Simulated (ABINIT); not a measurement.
Single-point calculation of Ir

The run: single-point calculation of Ir (I4/mmm, 1 atom in the cell). Method and program: Kohn-Sham DFT of a periodic cell, PBE, JTH PAW PBE v2.0, no spin polarisation (ABINIT 10.8.3).

The structure derives from an entry of the Crystallography Open Database. The geometry was changed: uniaxial strain of 1 %.

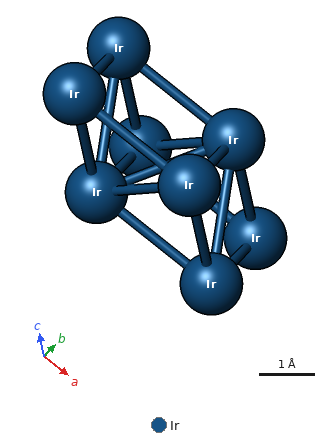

Figure 1. The structure as given in the input (ball-and-stick view of the reduced cell, seen slightly off an axis). An atom can appear more than once, as a periodic image. Near neighbours in the periodic cell (some may lie outside the picture): Ir has 12 Ir at 2.71 to 2.72 Å.

Key numbers:

```tsv
quantity	value
outcome	converged
space group (tolerance 0.01 Å)	I4/mmm (139)
electrons treated	15
free energy	−2096.5871 eV
Fermi energy	15.204 eV
gap on the k-point mesh	none (metallic)
pressure	7.03 GPa
largest force (length of the vector)	under 0.001 eV/Å
hardware	1 thread of Arm Neoverse V1, 24 GiB of memory available, shared host
wall time	17 s
peak memory	0.1 GiB
```

Remarks:

Spin–orbit coupling is left out, which matters for Ir. The cell is under a pressure of 7.0 GPa at this level, so it is not at its equilibrium volume.

Input:
```
# Pseudopotentials
pp_dirpath "./"
pseudos "Ir.GGA_PBE-JTH.xml"

# Structure
acell 3*1.0
rprim
     0.0000000000     3.6199593643     3.6561589580
     3.6199593643     0.0000000000     3.6561589580
     3.6199593643     3.6199593643     0.0000000000
ntypat 1
znucl 77
natom 1
typat 1
xcart
     0.0000000000     0.0000000000     0.0000000000
chkprim 0
chksymtnons 0
tolsym 1.0e-6

# Plane-wave basis
ecut 16.0
pawecutdg 32.0
pawxcdev 0

# k points
kptopt 1
ngkpt 12 12 12
nshiftk 1
shiftk 0.0 0.0 0.0

# Exchange and correlation
ixc 11

# Bands and occupations
nband 12
occopt 3
tsmear 0.00183747

# SCF cycle
nstep 100
tolvrs 1.0e-9

# Output
iomode 3
prtwf 0
prtden 0
prteig 0
prtebands 0
```

Launch command:
```bash
abinit run.abi > log 2>&1
```

Output:
```
.Version 10.8.3 of ABINIT
 Symmetries : space group I4/m m m (#139); Bravais tI (body-center tetrag.)
================================================================================
 Values of the parameters that define the memory need of the present run
     intxc =       0    ionmov =       0      iscf =      17    lmnmax =      18
     lnmax =       6     mgfft =      20  mpssoang =       3    mqgrid =    3001
     natom =       1  nloc_mem =       2    nspden =       1   nspinor =       1
    nsppol =       1      nsym =      16    n1xccc =       1    ntypat =       1
    occopt =       3   xclevel =       2
       mpw =         304          nfft =        8000          nkpt =         163
 PAW method is used; the additional fine FFT grid is defined by:
   mgfftf=        30    nfftf =     27000
================================================================================
================================================================================

--------------------------------------------------------------------------------
------------- Echo of variables that govern the present computation ------------
--------------------------------------------------------------------------------
 -outvars: echo values of preprocessed input variables --------
            acell      1.0000000000E+00  1.0000000000E+00  1.0000000000E+00 Bohr
              amu      1.92220000E+02
          chkprim           0
      chksymtnons           0
             ecut      1.60000000E+01 Hartree
                       outvar_i_n : Printing only first  50 k-points.
              ixc          11
                       outvar_i_n : Printing only first  50 k-points.
         kptrlatt       12    0    0      0   12    0      0    0   12
          kptrlen      6.14327475E+01
            natom           1
            nband          12
            ngfft          20      20      20
          ngfftdg          30      30      30
             nkpt         163
            nstep         100
             nsym          16
           ntypat           1
                       prtocc : prtvol=0, do not print more k-points.
           occopt           3
        pawecutdg      3.20000000E+01 Hartree
         pawxcdev           0
           prtden           0
        prtebands           0
           prteig           0
            prtwf           0
            rprim      0.0000000000E+00  3.6199593643E+00  3.6561589580E+00
                       3.6199593643E+00  0.0000000000E+00  3.6561589580E+00
                       3.6199593643E+00  3.6199593643E+00  0.0000000000E+00
          spgroup         139
           tolsym      1.00000000E-06
           tolvrs      1.00000000E-09
           tsmear      1.83747000E-03 Hartree
            typat      1
           useylm           1
                       outvars : Printing only first  50 k-points.
            znucl       77.00000

================================================================================

 chkinp: Checking input parameters for consistency.

================================================================================
== DATASET  1 ==================================================================

--- !DatasetInfo
iteration_state: {dtset: 1, }
dimensions: {natom: 1, nkpt: 163, mband: 12, nsppol: 1, nspinor: 1, nspden: 1, mpw: 304, }
cutoff_energies: {ecut:  16.0, pawecutdg:  32.0, }
electrons: {nelect:   1.50000000E+01, charge:   0.00000000E+00, occopt:   3.00000000E+00, tsmear:   1.83747000E-03, }
meta: {optdriver: 0, ionmov: 0, optcell: 0, iscf: 17, paral_kgb: 0, }
...

 Exchange-correlation functional for the present dataset will be:
  GGA: Perdew-Burke-Ernzerhof functional - ixc=11
  J.P.Perdew, K.Burke, M.Ernzerhof, PRL 77, 3865 (1996)

 Real(R)+Recip(G) space primitive vectors, cartesian coordinates (Bohr,Bohr^-1):
 R(1)=  0.0000000  3.6199594  3.6561590  G(1)= -0.1381231  0.1381231  0.1367555
 R(2)=  3.6199594  0.0000000  3.6561590  G(2)=  0.1381231 -0.1381231  0.1367555
 R(3)=  3.6199594  3.6199594  0.0000000  G(3)=  0.1381231  0.1381231 -0.1367555
 Unit cell volume ucvol=  9.5821388E+01 bohr^3
 Angles (23,13,12)=  6.01648465E+01  6.01648465E+01  5.96703071E+01 degrees

 Coarse grid specifications (used for wave-functions):

 getcut: wavevector=  0.0000  0.0000  0.0000  ngfft=  20  20  20
         ecut(hartree)=     16.000   => boxcut(ratio)=   2.15892

 Fine grid specifications (used for densities):

 getcut: wavevector=  0.0000  0.0000  0.0000  ngfft=  30  30  30
         ecut(hartree)=     32.000   => boxcut(ratio)=   2.29245

 getcut : COMMENT -
  Note that boxcut > 2.2 ; recall that boxcut=Gcut(box)/Gcut(sphere) = 2
  is sufficient for exact treatment of convolution.
  Such a large boxcut is a waste : you could raise ecut
  e.g. ecut=   42.042508 Hartrees makes boxcut=2

--- Pseudopotential description ------------------------------------------------
- pspini: atom type   1  psp file is ./Ir.GGA_PBE-JTH.xml
 Pseudopotential format is: paw10
 basis_size (lnmax)=  6 (lmn_size= 18), orbitals=   0   0   1   1   2   2
 Spheres core radius: rc_sph= 2.51065676
 Shapefunction is SIN type: shapef(r)=[sin(pi*r/rshp)/(pi*r/rshp)]**2
 Radius for shape functions =  2.20407242
 Compensation charge density is not taken into account in XC energy/potential

   5.25859805E+02                                ecore*ucvol(ha*bohr**3)
--------------------------------------------------------------------------------

================================================================================

--- !BeginCycle
iteration_state: {dtset: 1, }
solver: {iscf: 17, nstep: 100, nline: 4, wfoptalg: 10, }
tolerances: {tolvrs: 1.00E-09, }
...

     iter   Etot(hartree)      deltaE(h)  residm     nres2
 ETOT  1  -76.001995906656    -7.600E+01 2.711E+01 3.077E+00
 ETOT  2  -77.062150887793    -1.060E+00 2.138E-01 4.162E+00
 ETOT  3  -77.050517563496     1.163E-02 2.684E-01 1.064E+00
 ETOT  4  -77.048005803625     2.512E-03 5.222E-02 4.673E-02
 ETOT  5  -77.048148046881    -1.422E-04 2.109E-03 6.738E-04
 ETOT  6  -77.048155114488    -7.068E-06 1.097E-03 2.663E-05
 ETOT  7  -77.048155968624    -8.541E-07 1.730E-03 2.562E-06
 ETOT  8  -77.048155965074     3.551E-09 1.871E-04 4.700E-07
 ETOT  9  -77.048155963645     1.429E-09 4.126E-04 1.427E-07
 ETOT 10  -77.048155963388     2.567E-10 1.289E-04 1.077E-09
 ETOT 11  -77.048155963414    -2.592E-11 2.966E-04 5.138E-10

 At SCF step   11       nres2   =  5.14E-10 < tolvrs=  1.00E-09 =>converged.

 Cartesian components of stress tensor (hartree/bohr^3)
  sigma(1 1)= -2.83081705E-04  sigma(3 2)=  0.00000000E+00
  sigma(2 2)= -2.83081705E-04  sigma(3 1)=  0.00000000E+00
  sigma(3 3)= -1.50925334E-04  sigma(2 1)=  0.00000000E+00

--- !ResultsGS
iteration_state: {dtset: 1, }
comment   : Summary of ground state results
lattice_vectors:
- [  0.0000000,   3.6199594,   3.6561590, ]
- [  3.6199594,   0.0000000,   3.6561590, ]
- [  3.6199594,   3.6199594,   0.0000000, ]
lattice_lengths: [   5.14506,    5.14506,    5.11940, ]
lattice_angles: [ 60.165,  60.165,  59.670, ] # degrees, (23, 13, 12)
lattice_volume:   9.5821388E+01
convergence: {deltae: -2.592E-11, res2:  5.138E-10, residm:  2.966E-04, diffor: null, }
etotal    :  -7.70481560E+01
entropy   :   0.00000000E+00
fermie    :   5.58732782E-01
cartesian_stress_tensor: # hartree/bohr^3
- [ -2.83081705E-04,   0.00000000E+00,   0.00000000E+00, ]
- [  0.00000000E+00,  -2.83081705E-04,   0.00000000E+00, ]
- [  0.00000000E+00,   0.00000000E+00,  -1.50925334E-04, ]
pressure_GPa:   7.0325E+00
xred      :
- [  0.0000E+00,   0.0000E+00,   0.0000E+00, Ir]
cartesian_forces: # hartree/bohr
- [ -0.00000000E+00,  -0.00000000E+00,  -0.00000000E+00, ]
force_length_stats: {min:   0.00000000E+00, max:   0.00000000E+00, mean:   0.00000000E+00, }
...

 Integrated electronic density in atomic spheres:
 ------------------------------------------------
 Atom  Sphere_radius  Integrated_density
    1        2.51066         13.60595022

================================================================================

 ----iterations are completed or convergence reached----

 Mean square residual over all n,k,spin=   31.850E-08; max=  29.665E-05
 reduced coordinates (array xred) for    1 atoms
       0.000000000000      0.000000000000      0.000000000000
 rms dE/dt=  0.0000E+00; max dE/dt=  0.0000E+00; dE/dt below (all hartree)
    1       0.000000000000      0.000000000000      0.000000000000

 cartesian coordinates (angstrom) at end:
    1      0.00000000000000     0.00000000000000     0.00000000000000

 cartesian forces (hartree/bohr) at end:
    1     -0.00000000000000    -0.00000000000000    -0.00000000000000
 frms,max,avg= 0.0000000E+00 0.0000000E+00   0.000E+00  0.000E+00  0.000E+00 h/b

 cartesian forces (eV/Angstrom) at end:
    1     -0.00000000000000    -0.00000000000000    -0.00000000000000
 frms,max,avg= 0.0000000E+00 0.0000000E+00   0.000E+00  0.000E+00  0.000E+00 e/A
 length scales=  1.000000000000  1.000000000000  1.000000000000 bohr
              =  0.529177210544  0.529177210544  0.529177210544 angstroms
 Fermi (or HOMO) energy (hartree) =   0.55873   Average Vxc (hartree)=  -0.48588
 Eigenvalues (hartree) for nkpt= 163  k points:
 kpt#   1, nband= 12, wtk=  0.00058, kpt=  0.0000  0.0000  0.0000 (reduced coord)
  -1.25821   -1.25778   -1.25778    0.14941    0.41252    0.41724    0.41724    0.51069
   0.51711    0.75559    1.06052    1.25627
      occupation numbers for kpt#   1
   2.00000    2.00000    2.00000    2.00000    2.00000    2.00000    2.00000    2.00000
   2.00000    0.00000    0.00000    0.00000
 prteigrs : prtvol=0 or 1, do not print more k-points.

--- !EnergyTerms
iteration_state     : {dtset: 1, }
comment             : Components of total free energy in Hartree
kinetic             :  9.62285288121272E+00
hartree             :  8.22418450371361E+00
xc                  : -3.61708510296119E+00
Ewald energy        : -7.10074549348054E+01
psp_core            :  5.48791682530794E+00
local_psp           : -3.31775752002696E+01
PAW spherical_terms :  7.41919070042743E+00
internal            : -7.70479703273744E+01
'-kT*entropy'       : -1.76227335108360E-04
total_energy        : -7.70481465547095E+01
total_energy_eV     : -2.09658687543715E+03
...

--- !EnergyTermsDC
iteration_state     : {dtset: 1, }
comment             : '"Double-counting" decomposition of free energy'
band_energy         : -3.98127474126203E+00
Ewald energy        : -7.10074549348054E+01
psp_core            :  5.48791682530794E+00
xc_dc               : -7.41055932076684E+00
PAW spherical_terms : -1.36607564552360E-01
internal            : -7.70479797360787E+01
'-kT*entropy'       : -1.76227335108360E-04
total_energy_dc     : -7.70481559634138E+01
total_energy_dc_eV  : -2.09658713146104E+03
...

--- !EnergyTermsWithPAWCore
iteration_state     : {dtset: 1, }
comment             : 'Components of total free energy, including PAW core contributions'
Total energy        : -1.78278898929736E+04
Total energy DC     : -1.78278899023823E+04
Total energy (eV)   : -4.85121597828525E+05
Total energy DC (eV): -4.85121598084549E+05
...

 Cartesian components of stress tensor (hartree/bohr^3)
  sigma(1 1)= -2.83081705E-04  sigma(3 2)=  0.00000000E+00
  sigma(2 2)= -2.83081705E-04  sigma(3 1)=  0.00000000E+00
  sigma(3 3)= -1.50925334E-04  sigma(2 1)=  0.00000000E+00

-Cartesian components of stress tensor (GPa)         [Pressure=  7.0325E+00 GPa]
- sigma(1 1)= -8.32855131E+00  sigma(3 2)=  0.00000000E+00
- sigma(2 2)= -8.32855131E+00  sigma(3 1)=  0.00000000E+00
- sigma(3 3)= -4.44037664E+00  sigma(2 1)=  0.00000000E+00

== END DATASET(S) ==============================================================
================================================================================

 -outvars: echo values of variables after computation  --------
            acell      1.0000000000E+00  1.0000000000E+00  1.0000000000E+00 Bohr
           etotal     -7.7048155963E+01
            fcart     -0.0000000000E+00 -0.0000000000E+00 -0.0000000000E+00
            rprim      0.0000000000E+00  3.6199593643E+00  3.6561589580E+00
                       3.6199593643E+00  0.0000000000E+00  3.6561589580E+00
                       3.6199593643E+00  3.6199593643E+00  0.0000000000E+00
           strten     -2.8308170538E-04 -2.8308170538E-04 -1.5092533440E-04
                       0.0000000000E+00  0.0000000000E+00  0.0000000000E+00
 Calculation completed.
```
